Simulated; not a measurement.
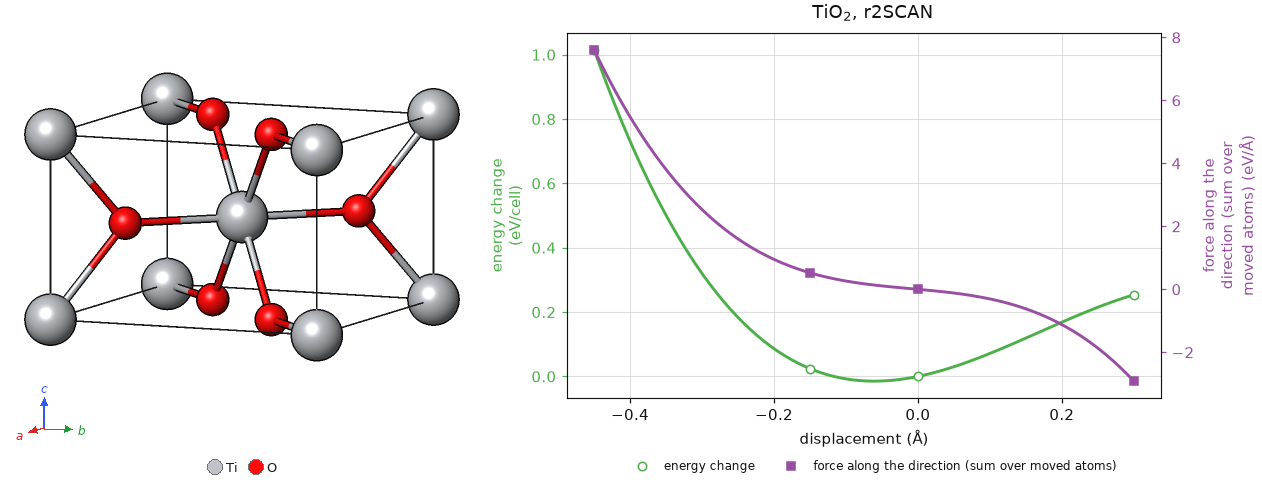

The figure shows the energy change and force along the direction (sum over moved atoms) against displacement for TiO₂, space group P4_2/mnm (No. 136). The cell is drawn beside the plot.

Starting cell:
```
CELL_PARAMETERS angstrom
4.59675 0.00000 0.00000
0.00000 4.59675 0.00000
0.00000 0.00000 2.95367
ATOMIC_POSITIONS crystal
Ti 0.00000 0.00000 0.00000
Ti 0.50000 0.50000 0.50000
O 0.30461 0.30461 0.00000
O 0.19539 0.80461 0.50000
O 0.69539 0.69539 0.00000
O 0.80461 0.19539 0.50000
```

Method: one atom of a crystal moved along a line, all else fixed, by plane-wave density functional theory with PAW datasets, free energies less that of the undisturbed cell; scalar-relativistic. Level: r2SCAN, no spin polarisation.

| setting | value |
| --- | --- |
| wave cutoff | 500 eV |
| k mesh | 6×6×10 |
| occupations | Gaussian |
| smearing width | 0.05 eV |
| k shift | (0, 0, 0) (mesh steps) |
| start | relaxed |
| moved atom | 1 |
| direction | (0, 0, 1) (Cartesian unit vector) |

Does the undistorted structure sit at the bottom of the curve?

Answer. Yes: the energy rises on both sides of the starting structure, which is therefore a minimum along this path.

What does the force along the direction (sum over moved atoms) do across the range?

Answer. It falls from 7.6 eV/Å at displacement −0.45 Å to −2.9 eV/Å at 0.30 Å, and changes sign near 0.00 Å.

Timing: 4 of the runs behind this (r2SCAN single point; inputs of 6 atoms) took 28 to 58 s of wall time each, on one thread of Intel Xeon at 2.5 GHz (Skylake/Cascade Lake). Launch command: `dft run input.yaml --threads 1 --pin off --max-ram 2560MiB --backend cpu --events-out ev --progress --plain --runs-dir out`. The hosts were shared, and the program was a development build.
